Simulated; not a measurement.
ZnS: single-point calculation (part 2 of 3)

The same run, continued: ZnS (slab, 16 atoms in the cell); DFT PBEsol, scalar-relativistic, plane waves, PAW, spin-polarised; cutoff 420 eV, 7×4×1 k-mesh, Gaussian smearing of 0.05 eV, collinear spins. The structure derives from an entry of the Crystallography Open Database. It belongs to a series of runs on one base structure; here: spin: collinear.

Geometry of the input (Å; fractional positions):
```
3.7816  0.0000  0.0000
-1.8908  7.0197  0.0000
0.0000  0.0000  26.1040
Zn 0.5341  0.0683  0.2873
S  0.1197  0.2393  0.3103
S  0.3878  0.7756  0.3288
Zn 0.8748  0.7497  0.3798
Zn 0.1430  0.2859  0.3983
S  0.7285  0.4570  0.4213
S  0.9966  0.9933  0.4398
Zn 0.4837  0.9673  0.4908
Zn 0.7518  0.5036  0.5092
S  0.3373  0.6746  0.5323
S  0.6055  0.2109  0.5508
Zn 0.0925  0.1850  0.6017
Zn 0.3606  0.7212  0.6202
S  0.9461  0.8923  0.6432
S  0.2143  0.4286  0.6617
Zn 0.7013  0.4026  0.7127
```

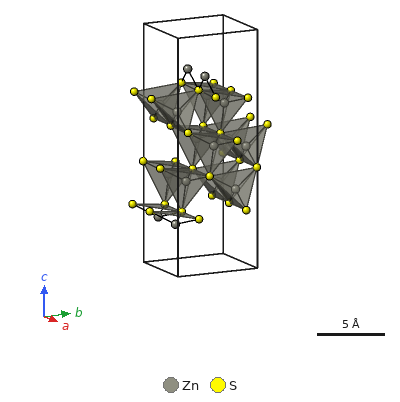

Fig. 1: The structure as given in the input (polyhedral view of the 2 × 1 repeat of the cell, with the vacuum cut short, seen slightly off an axis; polyhedra are completed across the faces of the cell). An atom can appear more than once, as a periodic image.

## Output, continued
```
SCF iter   1: F=—  HF=-33339.459532 eV  |F-HF|=—  |Δ(HF+E_count)|=         —  Δρ=3.06e-2 (↑3.06e-2 ↓2.93e-2)  dr2=2.04e1  dr2_m=4.03e0  M=0.000 μB ∫|m|=0.387 μB  β_m=0.30  ethr=3.10e-3  p=0.000 e·Å  D=1.82e-10 V/Å  ΔV_dip=-0.00 eV  dr2_dipole=3.87e0  V_vac-E_F(+/−)=5.49/5.49 eV  ⟨swp⟩=11.2  Hψ=14548  notcnv=0  defer=18
efield: sawtooth ramp at fractional position 0.9800 (placed from the atoms, in the widest stretch of the axis that holds none; the zero of the levels goes with the place), width 0.0400; the density the first Hamiltonian is built on has a dipole p = 0.000 e·Å; the dipole correction subtracts the counter field D = 1.82e-10 V/Å, which shifts the + side's vacuum level by -0.00 eV against the − side's; the planar-averaged density in the ramp window peaks in size at 1.9e-6 e/Å³
preconditioner: auto → Resta (q_TF=auto, 2.100 Å⁻¹)  ε∞=3.9  [insulator: Δε(μ)=1.630 eV  Ē_g=9.910 eV  σ=0.050 eV  W_gap=1.00  n_scr=100 (ndim 8)  ℏωp=16.9 eV  f_vac=0.506  D(μ)=0.00/eV (n_scr^D=0)  ε∞_Penn≈3.9  vacuum switching on, ρ_ref=7.1e-3 e/Å³]
spin=Collinear: Resta preconditioning applied to the charge; magnetization (m = ρ↑ − ρ↓) channel mixes plain (no charge-response kernel on spin).
SCF iter   2: F=—  HF=-33336.309991 eV  |F-HF|=—  |Δ(HF+E_count)|=    3.15e0  Δρ=2.07e-2 (↑2.07e-2 ↓1.92e-2)  dr2=4.95e1  dr2_m=1.74e0  M=0.974 μB ∫|m|=1.042 μB  β_m=0.30  ethr=3.10e-3  p=0.501 e·Å  D=1.31e-1 V/Å  ΔV_dip=-3.42 eV  dr2_dipole=3.74e1  V_vac-E_F(+/−)=3.33/6.74 eV  ⟨swp⟩=3.0  Hψ=5420  notcnv=0  defer=319  κ⁻¹=1.0e0(r=1)
preconditioner: auto → LDOS  [metal: Δε(μ)=0.011 eV  Ē_g=9.926 eV  σ=0.050 eV  W_gap=0.13  n_scr=100 (ndim 8)  ℏωp=16.9 eV  f_vac=0.505  D(μ)=4.96/eV (n_scr^D=18)]
spin=Collinear: LDOS preconditioning applied to the charge; magnetization (m = ρ↑ − ρ↓) channel mixes plain (no charge-response kernel on spin).
SCF iter   3: F=—  HF=-33336.201984 eV  |F-HF|=—  |Δ(HF+E_count)|=   1.08e-1  Δρ=1.63e-2 (↑1.60e-2 ↓1.63e-2)  dr2=9.20e0  dr2_m=1.11e0  M=0.000 μB ∫|m|=0.258 μB  β_m=0.30  ethr=3.10e-3  p=0.051 e·Å  D=1.34e-2 V/Å  ΔV_dip=-0.35 eV  dr2_dipole=3.49e0  V_vac-E_F(+/−)=4.78/5.13 eV  ⟨swp⟩=2.9  Hψ=3544  notcnv=0  defer=309  κ⁻¹=7.1e-3(r=2)
SCF iter   4: F=—  HF=-33334.934474 eV  |F-HF|=—  |Δ(HF+E_count)|=    1.27e0  Δρ=1.14e-2 (↑9.18e-3 ↓1.14e-2)  dr2=3.87e0  dr2_m=5.65e-1  M=0.002 μB ∫|m|=0.208 μB  β_m=0.30  ethr=3.10e-3  p=0.097 e·Å  D=2.54e-2 V/Å  ΔV_dip=-0.66 eV  dr2_dipole=2.44e0  V_vac-E_F(+/−)=3.83/4.50 eV  ⟨swp⟩=2.9  Hψ=5136  notcnv=0  defer=387  κ⁻¹=3.1e-3(r=3)
SCF iter   5: F=—  HF=-33334.768638 eV  |F-HF|=—  |Δ(HF+E_count)|=   1.66e-1  Δρ=7.76e-3 (↑6.60e-3 ↓7.76e-3)  dr2=1.55e0  dr2_m=2.68e-1  M=0.161 μB ∫|m|=0.256 μB  β_m=0.30  ethr=2.68e-3  p=0.177 e·Å  D=4.63e-2 V/Å  ΔV_dip=-1.21 eV  dr2_dipole=9.11e-1  V_vac-E_F(+/−)=3.70/4.91 eV  ⟨swp⟩=2.0  Hψ=3211  notcnv=0  defer=330  κ⁻¹=1.9e-4(r=4)
SCF iter   6: F=—  HF=-33335.005141 eV  |F-HF|=—  |Δ(HF+E_count)|=   2.37e-1  Δρ=8.25e-3 (↑8.25e-3 ↓7.33e-3)  dr2=2.47e1  dr2_m=1.24e-1  M=0.576 μB ∫|m|=0.604 μB  β_m=0.30  ethr=1.07e-3  p=0.276 e·Å  D=7.19e-2 V/Å  ΔV_dip=-1.88 eV  dr2_dipole=1.82e1  V_vac-E_F(+/−)=3.51/5.39 eV  ⟨swp⟩=3.0  Hψ=3275  notcnv=0  defer=335  κ⁻¹=9.4e-5(r=5)
SCF iter   7: F=—  HF=-33334.739845 eV  |F-HF|=—  |Δ(HF+E_count)|=   2.65e-1  Δρ=3.49e-3 (↑3.49e-3 ↓3.30e-3)  dr2=7.70e-2  dr2_m=6.78e-2  M=0.497 μB ∫|m|=0.537 μB  β_m=0.30  ethr=1.07e-3  p=0.197 e·Å  D=5.14e-2 V/Å  ΔV_dip=-1.34 eV  dr2_dipole=5.60e-2  V_vac-E_F(+/−)=3.68/5.03 eV  ⟨swp⟩=2.3  Hψ=3333  notcnv=0  defer=305  κ⁻¹=1.7e-5(r=6)
SCF iter   8: F=—  HF=-33334.774240 eV  |F-HF|=—  |Δ(HF+E_count)|=   3.44e-2  Δρ=3.34e-3 (↑2.43e-3 ↓3.34e-3)  dr2=1.17e0  dr2_m=4.12e-2  M=0.236 μB ∫|m|=0.296 μB  β_m=0.47  ethr=5.35e-5  p=0.150 e·Å  D=3.93e-2 V/Å  ΔV_dip=-1.03 eV  dr2_dipole=8.31e-1  V_vac-E_F(+/−)=3.81/4.83 eV  ⟨swp⟩=2.8  Hψ=2908  notcnv=0  defer=311
Mixer restart at iter 8: flushing history
spin-set hold released at iteration 8 (site moments contracting): the magnetisation degrees of freedom join the quasi-Newton model from the next iteration; the mixer history was flushed
SCF iter   9: F=—  HF=-33334.763372 eV  |F-HF|=—  |Δ(HF+E_count)|=   1.09e-2  Δρ=2.06e-3 (↑1.26e-3 ↓2.06e-3)  dr2=4.19e-1  dr2_m=1.35e-2  M=0.295 μB ∫|m|=0.336 μB  β_m=0.53  ethr=5.35e-5  p=0.162 e·Å  D=4.22e-2 V/Å  ΔV_dip=-1.10 eV  dr2_dipole=2.94e-1  V_vac-E_F(+/−)=3.80/4.90 eV  ⟨swp⟩=1.4  Hψ=2485  notcnv=0  defer=307
density mixer auto → msr1: a metal under ldos (density of states about μ 0.43 of a free-electron gas's, 100 screened modes)
SCF iter  10: F=—  HF=-33334.776040 eV  |F-HF|=—  |Δ(HF+E_count)|=   1.27e-2  Δρ=1.80e-3 (↑1.80e-3 ↓8.57e-4)  dr2=4.30e-1  dr2_m=8.20e-3  M=0.610 μB ∫|m|=0.626 μB  β_m=0.77  ethr=5.35e-5  p=0.174 e·Å  D=4.55e-2 V/Å  ΔV_dip=-1.19 eV  dr2_dipole=3.13e-1  V_vac-E_F(+/−)=3.83/5.02 eV  ⟨swp⟩=2.6  Hψ=3257  notcnv=0  defer=272
SCF iter  11: F=—  HF=-33334.791819 eV  |F-HF|=—  |Δ(HF+E_count)|=   1.58e-2  Δρ=2.12e-3 (↑2.12e-3 ↓8.94e-4)  dr2=8.91e-1  dr2_m=7.34e-3  M=0.691 μB ∫|m|=0.714 μB  β_m=0.88  ethr=5.35e-5  p=0.168 e·Å  D=4.39e-2 V/Å  ΔV_dip=-1.15 eV  dr2_dipole=6.45e-1  V_vac-E_F(+/−)=3.89/5.03 eV  ⟨swp⟩=2.0  Hψ=2704  notcnv=0  defer=272
SCF iter  12: F=—  HF=-33334.789460 eV  |F-HF|=—  |Δ(HF+E_count)|=   2.36e-3  Δρ=1.40e-3 (↑1.40e-3 ↓5.79e-4)  dr2=3.04e-1  dr2_m=2.90e-3  M=0.561 μB ∫|m|=0.605 μB  β_m=0.72  ethr=5.35e-5  p=0.156 e·Å  D=4.08e-2 V/Å  ΔV_dip=-1.07 eV  dr2_dipole=2.10e-1  V_vac-E_F(+/−)=3.93/5.00 eV  ⟨swp⟩=1.5  Hψ=2471  notcnv=0  defer=272
SCF iter  13: F=—  HF=-33334.786842 eV  |F-HF|=—  |Δ(HF+E_count)|=   2.62e-3  Δρ=8.02e-4 (↑8.02e-4 ↓2.54e-4)  dr2=9.84e-2  dr2_m=1.07e-3  M=0.476 μB ∫|m|=0.552 μB  β_m=0.68  ethr=5.35e-5  p=0.154 e·Å  D=4.03e-2 V/Å  ΔV_dip=-1.05 eV  dr2_dipole=7.12e-2  V_vac-E_F(+/−)=3.96/5.01 eV  ⟨swp⟩=1.5  Hψ=2497  notcnv=0  defer=273
SCF iter  14: F=—  HF=-33334.786101 eV  |F-HF|=—  |Δ(HF+E_count)|=   7.40e-4  Δρ=2.34e-4 (↑2.34e-4 ↓1.71e-4)  dr2=6.37e-3  dr2_m=6.05e-5  M=0.395 μB ∫|m|=0.547 μB  β_m=0.61  ethr=5.35e-5  p=0.145 e·Å  D=3.77e-2 V/Å  ΔV_dip=-0.99 eV  dr2_dipole=3.47e-3  V_vac-E_F(+/−)=3.99/4.98 eV  ⟨swp⟩=1.2  Hψ=2430  notcnv=0  defer=273
SCF iter  15: F=—  HF=-33334.785932 eV  |F-HF|=—  |Δ(HF+E_count)|=   1.70e-4  Δρ=8.05e-5 (↑7.55e-5 ↓8.05e-5)  dr2=6.72e-4  dr2_m=1.66e-5  M=0.378 μB ∫|m|=0.538 μB  β_m=0.68  ethr=4.42e-6  p=0.145 e·Å  D=3.78e-2 V/Å  ΔV_dip=-0.99 eV  dr2_dipole=1.63e-4  V_vac-E_F(+/−)=3.99/4.98 eV  ⟨swp⟩=1.8  Hψ=2837  notcnv=0  defer=273
SCF iter  16: F=—  HF=-33334.785931 eV  |F-HF|=—  |Δ(HF+E_count)|=   5.47e-7  Δρ=4.94e-5 (↑4.94e-5 ↓4.20e-5)  dr2=2.84e-4  dr2_m=2.76e-6  M=0.375 μB ∫|m|=0.539 μB  β_m=0.66  ethr=4.67e-7  p=0.145 e·Å  D=3.77e-2 V/Å  ΔV_dip=-0.99 eV  dr2_dipole=8.02e-5  V_vac-E_F(+/−)=3.99/4.98 eV  ⟨swp⟩=2.0  Hψ=3545  notcnv=0  defer=273
SCF iter  17: F=—  HF=-33334.785919 eV  |F-HF|=—  |Δ(HF+E_count)|=   1.21e-5  Δρ=3.01e-5 (↑3.01e-5 ↓2.85e-5)  dr2=1.15e-4  dr2_m=3.75e-7  M=0.371 μB ∫|m|=0.541 μB  β_m=0.64  ethr=1.97e-7  p=0.144 e·Å  D=3.76e-2 V/Å  ΔV_dip=-0.98 eV  dr2_dipole=2.93e-5  V_vac-E_F(+/−)=4.00/4.98 eV  ⟨swp⟩=2.0  Hψ=3993  notcnv=0  defer=273
SCF iter  18: F=—  HF=-33334.785916 eV  |F-HF|=—  |Δ(HF+E_count)|=   3.00e-6  Δρ=2.54e-5 (↑2.54e-5 ↓2.22e-5)  dr2=7.06e-5  dr2_m=4.33e-7  M=0.369 μB ∫|m|=0.542 μB  β_m=0.65  ethr=7.97e-8  p=0.144 e·Å  D=3.76e-2 V/Å  ΔV_dip=-0.98 eV  dr2_dipole=2.71e-5  V_vac-E_F(+/−)=4.00/4.98 eV  ⟨swp⟩=2.4  Hψ=3690  notcnv=0  defer=273
SCF iter  19: F=—  HF=-33334.785807 eV  |F-HF|=—  |Δ(HF+E_count)|=   1.09e-4  Δρ=1.75e-5 (↑1.70e-5 ↓1.75e-5)  dr2=2.36e-5  dr2_m=2.67e-7  M=0.366 μB ∫|m|=0.543 μB  β_m=0.71  ethr=4.90e-8  p=0.144 e·Å  D=3.75e-2 V/Å  ΔV_dip=-0.98 eV  dr2_dipole=1.54e-7  V_vac-E_F(+/−)=4.00/4.98 eV  ⟨swp⟩=1.2  Hψ=2530  notcnv=0  defer=273
SCF iter  20: F=—  HF=-33334.785805 eV  |F-HF|=—  |Δ(HF+E_count)|=   2.63e-6  Δρ=1.27e-5 (↑1.27e-5 ↓1.08e-5)  dr2=1.44e-5  dr2_m=1.74e-7  M=0.365 μB ∫|m|=0.542 μB  β_m=0.71  ethr=1.64e-8  p=0.143 e·Å  D=3.74e-2 V/Å  ΔV_dip=-0.98 eV  dr2_dipole=1.96e-6  V_vac-E_F(+/−)=4.00/4.98 eV  ⟨swp⟩=2.6  Hψ=4085  notcnv=0  defer=273
SCF iter  21: F=—  HF=-33334.785803 eV  |F-HF|=—  |Δ(HF+E_count)|=   1.48e-6  Δρ=6.80e-6 (↑6.80e-6 ↓6.42e-6)  dr2=2.16e-6  dr2_m=1.06e-7  M=0.366 μB ∫|m|=0.542 μB  β_m=0.70  ethr=1.00e-8  p=0.143 e·Å  D=3.74e-2 V/Å  ΔV_dip=-0.98 eV  dr2_dipole=1.40e-7  V_vac-E_F(+/−)=4.00/4.98 eV  ⟨swp⟩=2.2  Hψ=3290  notcnv=0  defer=273
SCF iter  22: F=—  HF=-33334.785803 eV  |F-HF|=—  |Δ(HF+E_count)|=   6.62e-8  Δρ=6.51e-6 (↑6.51e-6 ↓5.10e-6)  dr2=5.67e-6  dr2_m=1.11e-7  M=0.367 μB ∫|m|=0.542 μB  β_m=0.72  ethr=1.50e-9  p=0.143 e·Å  D=3.74e-2 V/Å  ΔV_dip=-0.98 eV  dr2_dipole=4.13e-6  V_vac-E_F(+/−)=4.00/4.98 eV  ⟨swp⟩=2.0  Hψ=4553  notcnv=0  defer=273  recentre
SCF iter  23: F=—  HF=-33334.785803 eV  |F-HF|=—  |Δ(HF+E_count)|=   1.13e-7  Δρ=4.12e-6 (↑4.12e-6 ↓3.70e-6)  dr2=1.48e-6  dr2_m=6.19e-8  M=0.367 μB ∫|m|=0.542 μB  β_m=0.86  ethr=1.50e-9  p=0.143 e·Å  D=3.74e-2 V/Å  ΔV_dip=-0.98 eV  dr2_dipole=1.02e-6  V_vac-E_F(+/−)=4.00/4.98 eV  ⟨swp⟩=1.0  Hψ=2384  notcnv=0  defer=273
SCF iter  24: F=—  HF=-33334.785803 eV  |F-HF|=—  |Δ(HF+E_count)|=   1.78e-7  Δρ=4.28e-6 (↑4.28e-6 ↓2.65e-6)  dr2=1.28e-6  dr2_m=3.60e-8  M=0.367 μB ∫|m|=0.541 μB  β_m=0.75  ethr=1.03e-9  p=0.143 e·Å  D=3.74e-2 V/Å  ΔV_dip=-0.98 eV  dr2_dipole=8.77e-7  V_vac-E_F(+/−)=4.00/4.98 eV  ⟨swp⟩=2.0  Hψ=4126  notcnv=0  defer=273
SCF iter  25: F=—  HF=-33334.785803 eV  |F-HF|=—  |Δ(HF+E_count)|=   3.90e-9  Δρ=3.38e-6 (↑3.38e-6 ↓1.07e-6)  dr2=1.41e-6  dr2_m=2.29e-8  M=0.367 μB ∫|m|=0.541 μB  β_m=0.87  ethr=8.91e-10  p=0.143 e·Å  D=3.74e-2 V/Å  ΔV_dip=-0.98 eV  dr2_dipole=9.90e-7  V_vac-E_F(+/−)=4.00/4.98 eV  ⟨swp⟩=1.0  Hψ=2384  notcnv=0  defer=273
SCF iter  26: F=—  HF=-33334.785803 eV  |F-HF|=—  |Δ(HF+E_count)|=   2.53e-8  Δρ=1.24e-6 (↑1.24e-6 ↓1.20e-6)  dr2=7.71e-8  dr2_m=2.21e-9  M=0.368 μB ∫|m|=0.540 μB  β_m=0.68  ethr=6.94e-11  p=0.143 e·Å  D=3.74e-2 V/Å  ΔV_dip=-0.98 eV  dr2_dipole=1.03e-8  V_vac-E_F(+/−)=4.00/4.98 eV  ⟨swp⟩=20.2  Hψ=23444  notcnv=0
SCF iter  27: F=—  HF=-33334.785803 eV  |F-HF|=—  |Δ(HF+E_count)|=   2.52e-9  Δρ=8.52e-7 (↑8.52e-7 ↓8.40e-7)  dr2=2.58e-8  dr2_m=7.95e-10  M=0.368 μB ∫|m|=0.540 μB  β_m=0.55  ethr=5.36e-11  p=0.143 e·Å  D=3.74e-2 V/Å  ΔV_dip=-0.98 eV  dr2_dipole=5.02e-9  V_vac-E_F(+/−)=4.00/4.98 eV  ⟨swp⟩=10.5  Hψ=17918  notcnv=0
SCF iter  28: F=—  HF=-33334.785803 eV  |F-HF|=—  |Δ(HF+E_count)|=  8.51e-10  Δρ=3.92e-7 (↑3.92e-7 ↓3.01e-7)  dr2=2.21e-8  dr2_m=2.91e-10  M=0.368 μB ∫|m|=0.540 μB  β_m=0.64  ethr=1.79e-11  p=0.143 e·Å  D=3.74e-2 V/Å  ΔV_dip=-0.98 eV  dr2_dipole=1.07e-8  V_vac-E_F(+/−)=4.00/4.98 eV  ⟨swp⟩=8.7  Hψ=16597  notcnv=0
SCF iter  29: F=-33334.785803 eV  HF=-33334.785803 eV  |F-HF|=8.00e-10  |Δ(HF+E_count)|=   2.12e-9  Δρ=2.05e-7 (↑1.87e-7 ↓2.05e-7)  dr2=2.36e-9  dr2_m=6.38e-11  M=0.368 μB ∫|m|=0.540 μB  ethr=1.53e-11  p=0.143 e·Å  D=3.74e-2 V/Å  ΔV_dip=-0.98 eV  dr2_dipole=9.54e-11  V_vac-E_F(+/−)=4.00/4.98 eV  ⟨swp⟩=8.7  Hψ=14766  notcnv=0
SCF 1 converged in 29 iterations: F = -33334.785803 eV  dr2 = 2.36e-9
  greatest PAW one-centre occupation: 0.987 electrons in one spin orbital (limit 2), on the Zn atom at site 15 (counted from 0), in its partial waves of l = 2
WARN: the starting moments were not kept: 2 of 4 ended reversed and 1 kept their direction, counting a site from 0.1 of the cell's largest site moment. The largest reversed, site 2 (counted from 0, in the order of the report's site_moments_mub), started with +1.0 μB and closes at -1.5e-2 μB in its sphere. The net magnetisation is 3.6e-1 μB in size, at most 0.1 of the 4 μB that the starting moments add up to as vectors. The SCF closed on another magnetic arrangement than the starting moments describe; that does not show which of the two is lower. To try another start: change the starting moments (crystal.atoms[].spin, magnetization.per_species, magnetization.initial_magnetization, or on a non-collinear deck that types none of these the spinor_matrix: blocks that start its atoms; where the total moment is fixed, keep their sum and leave initial_magnetization as it is; typed ones take the place of any that the run laid by itself, positive ones on a crystal's lanthanoids without a Hubbard term where scf.initial_density.shell_occupations: [] is typed); see also scf.mixing.spin_hold.
WARN: The output density's exchange-correlation potential varies sharply where the density is thin. Do not read a vacuum level from v_tot or v_xc, or from such a field of the output density. On a cell that repeats whose density bears no net charge and no dipole along the vacuum's axis use v_es (v_loc + v_h of the components); under efield.dipole_correction with no amplitude use v_es + v_field, which holds any external_charges[].barrier, or the levels of the report's work_function block, which leave it out; under a non-zero efield.amplitude the vacuum is tilted and has no level; on a cell that repeats and bears such a dipole with no correction it is tilted too, and efield.dipole_correction with no amplitude gives each side of its ramp a level where efield: is served; in a cell that repeats whose density bears a net charge (total_charge, or a fill off its count) it is curved and has none; of a slab under crystal.periodic whose density bears no net charge use v_es, which has a level on each side, short of where the two are joined; of another it falls or rises all the way out and has none; of a slab beside external_charges read slab_vacuum_level instead, which it has where they leave it neutral. The grid or the basis barely resolves most such structure, and the values can differ between equally converged runs; as a rule a tighter scf.convergence.dr2_threshold does not remove it. Where the density itself ripples (under the LDA too) a higher basis.ecutwfc lessens it. The files hold the spikes' plane waves up to the density's cutoff. Files: v_tot_of_output_density and the like, and their columns of v_z.tsv (output.write_potential); v_xc_of_output_density and the like, and their columns of v_comp_z.tsv (output.write_potential_components). Measured: with its Gaussian average of σ = 0.25 Å subtracted twice, the exchange-correlation potential is over 0.1 eV at 190 of the grid points where the equally averaged density (valence and model cores) is under 1e-3 e/Å³, and 0.235 eV at the most among them, at an averaged density of 1.2e-8 e/Å³. The input density's (outcome.potential() and, of a run that writes arrays, v_tot and v_xc) is over 0.1 eV, so measured, at 92 points of its own thin density, 0.179 eV at the most. See output.write_potential in the manual, Limitations
SCF converged after 29 iterations
Magnetization: 0.3679 μB (72.1839 up, 71.8161 down)
Absolute magnetization: 0.5378 μB (∫|ρ↑−ρ↓|, with the PAW one-centre terms)
Spin contamination: 0.0611 ħ² per cell (⟨S²⟩ above its minimum at these occupations)
Per-site moments (μB) at R_I (Å): [(-0.0013055690717260584, 0.9565821341030575), (-0.010992644990752226, 0.9565821341030575), (-0.01522103231764698, 0.9565821342721519), (-0.0009697283172358644, 0.9565821342721519), (-0.00048301969445922125, 0.9565821341030575), (-0.0028275387859253535, 0.9565821341030575), (-0.0025361917411580526, 0.9565821342721519), (0.0002520482521641658, 0.9565821342721519), (-0.0004722318116573467, 0.9565821341030573), (-0.002424143621350489, 0.9565821341030573), (0.0015298400365302712, 0.9565821342721519), (0.0017398052610944764, 0.9565821342721519), (0.0013340462648044886, 0.9565821341030573), (-0.0069055888774490915, 0.9565821341030573), (0.06564078499003564, 0.9565821342721519), (0.07414286019266628, 0.9565821342721519)]
Free energy (F): -33334.785803 eV
Harris-Foulkes:  -33334.785803 eV  (|F-HF|=8.00e-10)
Internal energy: -33334.773079 eV  (E = F + TS)
E sigma→0 (E₀):  -33334.779441 eV
Entropy (-TS):   -0.012724 eV (-0.795 meV/atom)
Fermi energy:    0.222715 eV
Dipole field:    D = 0.037361 V/Å  (p = 0.143073 e·Å, saw-weighted, corrected)
Work function:   Φ+ = 4.0025 eV   Φ− = 4.9778 eV
Levels:          The Fermi level and band energies are counted from a zero that moves with the ramp; work functions are not
```

Timing: the PBEsol single point behind this (16 atoms in its input) took 1.9 min of wall time on 2 threads of AMD EPYC 9R45 (Zen 5), with a peak memory of 2 GiB. Launch command: `dft run input.yaml --threads 2 --pin off --max-ram 5120MiB --backend cpu --events-out ev --progress --plain --runs-dir out`. The host was shared, and the program was a development build.
